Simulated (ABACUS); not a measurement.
## Geometry relaxation, with input and output: Fe (part 4 of 4)

The same run, continued: Fe (2 atoms in the cell); Kohn-Sham DFT of a periodic cell, LDA, PseudoDojo NC SR 0.4.1 LDA stringent, spin-polarised (ABACUS 3.10.1); cutoff 1891.19 eV, 10×10×6 k-mesh, fermi-dirac of 0.05 eV, collinear spins. The structure derives from a Materials Project entry.

Geometry of the input (Å; fractional positions):
```
2.4342  0.0000  0.0000
-1.2171  2.1080  0.0000
0.0000  0.0000  3.8419
Fe 0.6667  0.3333  0.7500
Fe 0.3333  0.6667  0.2500
```

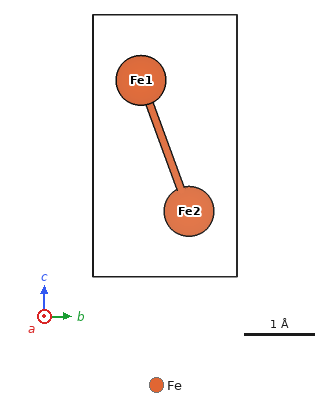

Figure 1. The geometry at step 3 of the log (ball-and-stick view of the cell of the calculation, along the a axis; atoms are numbered from 1 in the order of the input).

### Trajectory as extended XYZ (Å, eV, eV/Å), 6 frames, from step=0 to step=5
```
2
Lattice="2.4342 0.0000 0.0000 -1.2171 2.1080 0.0000 0.0000 0.0000 3.8419" Properties=species:S:1:pos:R:3:forces:R:3 step=0 energy=-6871.29308 pressure_GPa=-10.78
Fe    1.2171    0.7027    2.8815    0.0000   0.0000   0.0000
Fe    0.0000    1.4054    0.9605    0.0000   0.0000   0.0000
2
Lattice="2.3584 0.0000 0.0000 -1.1792 2.0424 -0.0000 -0.0000 0.0000 3.6989" Properties=species:S:1:pos:R:3:forces:R:3 step=1 energy=-6871.21164 pressure_GPa=27.95
Fe    1.1792    0.6808    2.7741    0.0000   0.0000   0.0000
Fe    0.0000    1.3616    0.9247    0.0000   0.0000   0.0000
2
Lattice="2.4098 0.0000 0.0000 -1.2049 2.0869 -0.0000 -0.0000 0.0000 3.7959" Properties=species:S:1:pos:R:3:forces:R:3 step=2 energy=-6871.31531 pressure_GPa=-0.31
Fe    1.2049    0.6956    2.8469    0.0000   0.0000   0.0000
Fe    0.0000    1.3913    0.9490    0.0000   0.0000   0.0000
2
Lattice="2.4092 0.0000 0.0000 -1.2046 2.0864 -0.0000 -0.0000 0.0000 3.7947" Properties=species:S:1:pos:R:3:forces:R:3 step=3 energy=-6871.31533 pressure_GPa=-0.01
Fe    1.2046    0.6955    2.8460    0.0000   0.0000   0.0000
Fe    0.0000    1.3909    0.9487    0.0000   0.0000   0.0000
2
Lattice="2.4105 0.0000 0.0000 -1.2053 2.0876 -0.0000 0.0000 0.0000 3.7910" Properties=species:S:1:pos:R:3:forces:R:3 step=4 energy=-6871.31535 pressure_GPa=-0.03
Fe    1.2053    0.6959    2.8432    0.0000   0.0000   0.0000
Fe    0.0000    1.3917    0.9477    0.0000   0.0000   0.0000
2
Lattice="2.4102 0.0000 0.0000 -1.2051 2.0873 -0.0000 0.0000 0.0000 3.7919" Properties=species:S:1:pos:R:3:forces:R:3 step=5 energy=-6871.31535 pressure_GPa=-0.03
Fe    1.2051    0.6958    2.8439    0.0000   0.0000   0.0000
Fe    0.0000    1.3915    0.9480    0.0000   0.0000   0.0000
```

### Summary

```tsv
quantity	value
outcome	converged
space group (tolerance 0.01 Å)	P6₃/mmc (194)
electrons treated	32
free energy	−6871.3154 eV
Fermi energy	22.296 eV
gap on the k-point mesh	none (metallic)
net moment of the cell	0.00 μB
integrated absolute moment	0.00 μB
pressure	−0.03 GPa
final volume	19.08 Å³
largest force (length of the vector) at the end	under 0.001 eV/Å
final cell	a = 2.410 Å, b = 2.410 Å, c = 3.792 Å, α = 90.00°, β = 90.00°, γ = 120.00°
hardware	4 threads of Intel Xeon (Sapphire Rapids), 16 GiB of memory available, shared host
wall time	2.6 min (CPU time 10 min)
peak memory	0.6 GiB
```
